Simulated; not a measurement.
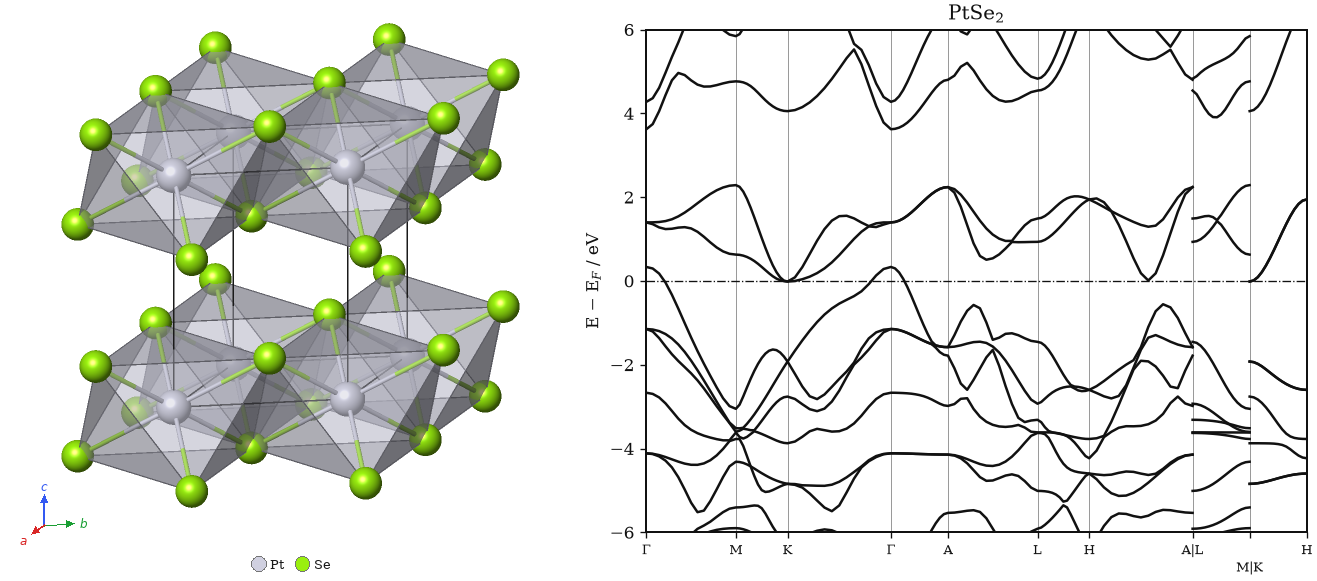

Band structure of CdI2-type PtSe$_{2}$, space group P-3m1 (No. 164), 3 atoms in the cell (a = 3.724 Å, c = 5.062 Å (hexagonal axes)), beside the structure. Level of theory: RPBE, built-in PAW, no spin polarisation, no spin-orbit coupling, 8×8×5 k mesh, 420 eV cutoff, Fermi-Dirac smearing of 0.05 eV. Energies are counted from the Fermi level.

A metal: bands cross the Fermi level along this path. At L the nearest levels lie 1.45 eV below and 0.93 eV above the Fermi level.

Spin-orbit coupling is left out, which matters for Pt and Se. The bands overlap only a little at an even electron count, and semilocal functionals can close small gaps, so the real material need not be a metal. The PAW data sets were made with another functional. The cell is at 10 GPa in this functional. Bands are joined in order of energy, so crossings between the computed points show as kinks or gaps.

Time and hardware: the RPBE band structure behind this (3 atoms in its input) took 17 s (wall time) on 2 threads of Intel Xeon at 2.5 GHz (Skylake/Cascade Lake), with a peak memory of 0.44 GiB. The host was shared with other jobs. The program was a development build.
